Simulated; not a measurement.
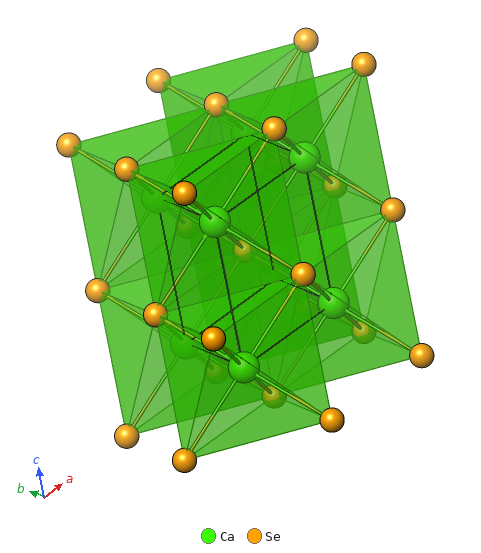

Drawn in the polyhedral manner and seen slightly off an axis. Lines trace the edges of the simulation cell. Some neighbours outside the box are added.

Input for the calculation:
```yaml
crystal:
  lattice:
    - [0.0, 3.00583816, 3.00583816]
    - [3.00583816, 0.0, 3.00583816]
    - [3.00583816, 3.00583816, 0.0]
  atoms:
    - { symbol: Ca, position: [0.0, 0.0, 0.0] }
    - { symbol: Se, position: [0.5, 0.5, 0.5] }
basis:
  ecutwfc: 420
kpoints:
  mp_grid: { grid: [8, 8, 8] }
hamiltonian:
  xc: pbesol
scf:
  occupations: { method: gaussian, width: 0.02 }
output:
  forces: true
  stress: true
  eigenvalues: true
```
Run as:
```sh
dft run input.yaml --threads 1 --pin off --max-ram 1331MiB --backend cpu --events-out ev --progress --plain --runs-dir out
```

Computational set-up: unnamed code, DFT PBEsol, scalar-relativistic, plane waves, PAW, E_cut = 420 eV, an 8×8×8 k-point mesh, Gaussian smearing of 0.02 eV, no spin polarisation.

Is the electronic structure metallic or gapped?

Answer. A semiconductor at this level, with a gap of 2.05 eV on the k-mesh (the true edges may lie between mesh points, so the gap can be somewhat smaller).

Under what pressure is the structure?

Answer. The computed pressure is -3.2 GPa (stretched: it would shrink).

The cell started as a structure as deposited in the Crystallography Open Database. The cell was then strained or its atoms displaced on purpose. A calculation with the program used it as input.

Cost: the PBEsol single point behind this (2 atoms in its input) took 3.7 s on one thread (processor not recorded). The program was a development build.
